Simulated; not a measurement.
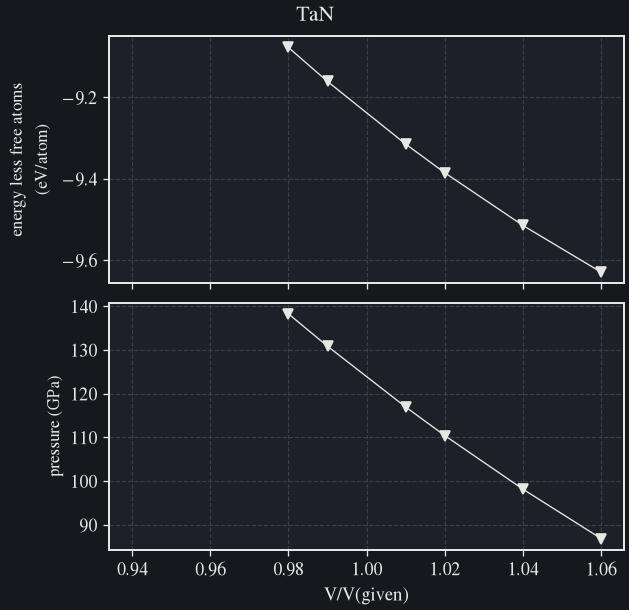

The plot gives the computed energy less free atoms and pressure against V/V(given) for TaN, space group P6_3mc (No. 186).

Cell as given: a = 3.050 Å, b = 3.050 Å, c = 4.940 Å, α = 90.00°, β = 90.00°, γ = 120.00°; 4 atoms.

Method: periodic Kohn-Sham DFT of a crystal at fixed atoms, scaled to the stated factor times the given cell; pressure positive in compression, energy less spherical unpolarised free atoms. Level: PBEsol.

method all-electron LAPW; relativity scalar; k mesh 9×9×5; occupations Fermi–Dirac; smearing width 0.01 eV; basis error target 1 (meV/atom); nucleus Gaussian.

V(given) is 9.95 Å³/atom.

The points at V/V(given) 0.94 and 0.96 are left out of the plot. What values does the calculation give there?

```
V/V(given)  energy less free atoms (eV/atom)  pressure (GPa)
      0.94                           -8.6948           171.2
      0.96                           -8.8966           154.0
```

Caveats: cell far from its zero-pressure volume; no spin-orbit coupling on heavy atoms; the volumes run don't bracket the minimum of the energy, so any equilibrium value is extrapolated; the atomic fractions, and in a volume scan the shape, are frozen while scaling, which makes layered, chain and framework solids too stiff.

Time and hardware: 8 timed runs behind this (inputs of 4 atoms) took 54 to 61 s of wall time each (median 58 s), on one thread of Intel Xeon 6975P-C (Granite Rapids). Launch command: `dft run input.yaml --threads 1 --pin off --max-ram 6144MiB --backend cpu --events-out ev --progress --plain --runs-dir out`. The hosts were shared, so the times are rough. The program was a development build.
